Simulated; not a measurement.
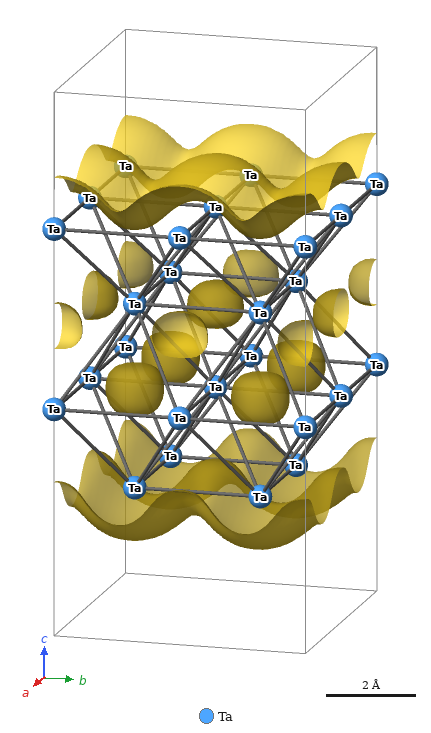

Figure 1: Ta (slab). Isosurface of the valence pseudo-density at 0.2 e/Å³ (yellow), seen slightly off an axis. Sticks mark near contacts.

Relaxed with some atoms or directions held in place (force components of up to 0.6 eV/Å remain).

Method: DFT PBEsol, scalar-relativistic, plane waves, PAW.

Core electrons are frozen (PAW), and the valence fields are smoothed inside the atomic spheres.

**What does this surface tell about the bonding?**

At this value the density is joined into sheets; it holds about 95 % of the electrons treated as valence (semicore included). It bridges the sampled Ta–Ta (2.89 Å), Ta–Ta (2.95 Å) and Ta–Ta (3.04 Å) contacts, where the density stays above the isovalue. On the grid the lowest density along these lines, outside the cores, is 0.3 e/Å³ (Ta–Ta, 2.89 Å), 0.28 e/Å³ (Ta–Ta, 2.95 Å) and 0.25 e/Å³ (Ta–Ta, 3.04 Å).

**Metal or insulator at this level of theory?**

It is metallic or semimetallic at this level of theory: no gap opens.

A run of the PBEsol relaxation behind this (4 atoms in its input) needed 2 min (wall time) on one thread of Intel Xeon at 2.7 GHz, with a peak memory of 0.45 GiB. The host was shared with other jobs. The program was a development build.
